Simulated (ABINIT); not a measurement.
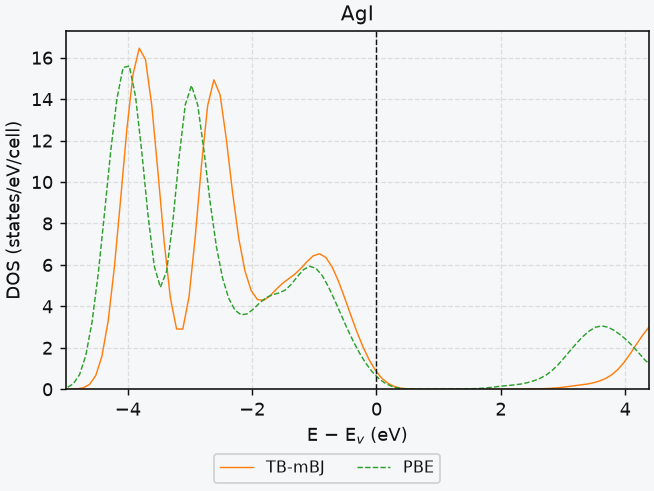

Total densities of states of wurtzite AgI, space group P6_3mc (No. 186), 4 atoms in the cell (a = 4.590 Å, c = 7.520 Å (hexagonal axes)), by two methods on the same cell. The DOS curves are built from the levels of the k mesh with Gaussians 0.55 eV wide, which also blur the band edges; ripples of that width can come from the mesh. Each is counted from its own valence-band top.

What changes from one method to the other?

Answer. TB-mBJ gives a gap of 2.71 eV and PBE gives a gap of 1.38 eV. No single filled peak stands out in both curves.

Settings. TB-mBJ: JTH PAW LDA v2.0, no spin polarisation, no spin-orbit coupling, 7×7×4 k mesh, 544 eV cutoff, Fermi-Dirac smearing of 0.05 eV (ABINIT). PBE: JTH PAW PBE v2.0, no spin polarisation, no spin-orbit coupling, 7×7×4 k mesh, 463 eV cutoff, Fermi-Dirac smearing of 0.05 eV (ABINIT).

Gaps are the smallest over all k points computed. Spin-orbit coupling is left out, which matters for I. LDA, GGA and most meta-GGA functionals understate gaps. TB-mBJ: the constant c of TB-mBJ comes from the pseudo density here, which moves gaps by up to 0.3 eV between sets of potentials. TB-mBJ: the PAW data sets were made with another functional.

Wall times with 4 atoms in the input: PBE band structure, 44 s on 4 MPI ranks of Arm Neoverse V1; TB-mBJ band structure, 8.5 min on 4 MPI ranks of Intel Xeon Platinum 8375C (Ice Lake). Launch command: `mpirun --bind-to none -np 4 abinit run.abi > log 2>&1`. Each time covers all that its run computed. The hosts were shared with other jobs.
